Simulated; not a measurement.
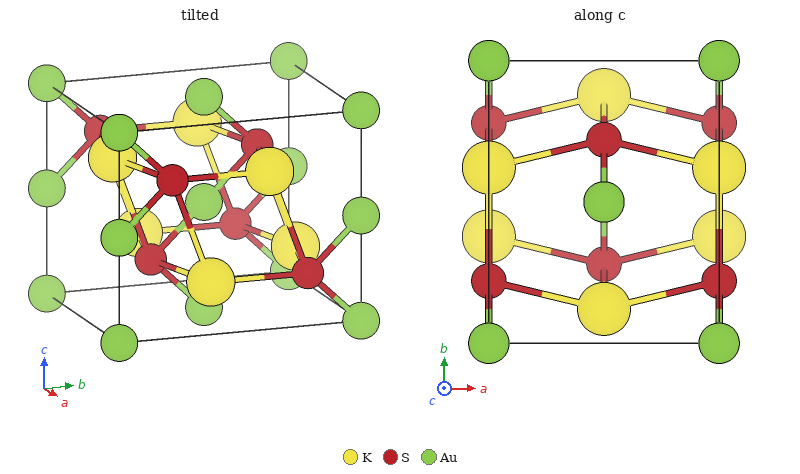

Structure drawing (ball-and-stick), viewed slightly off an axis and along the c axis. One conventional unit cell is framed, with atoms on its boundary repeated.

The lattice constants are a = 6.38 Å, b = 7.83 Å, c = 6.60 Å, α = 90.00°, β = 90.00°, γ = 90.00°.

**What is the formula unit?**

KAuS. The cell holds 4 K, 4 Au, 4 S, counting shared atoms by their share.

**What kind of lattice is this?**

Base-centred orthorhombic.

**State the space group and its number.**

Cmcm (No. 63), with K on 4c, S on 4c and Au on 4a.

**What is the coordination of Au?**

Two S in a linear arrangement at about 2.4 Å.

Provenance: a structure as deposited in the Crystallography Open Database. The cell was then strained or its atoms displaced on purpose. A calculation with the program used it as input.

At this level of theory the cell isn't at rest (force components up to 1.0 eV/Å), so its distances can differ from those at equilibrium, the more so the softer the solid.

Time and hardware: the PBE single point behind this (6 atoms in its input) took 12 s of wall time on one thread (processor not recorded). The program was a development build.
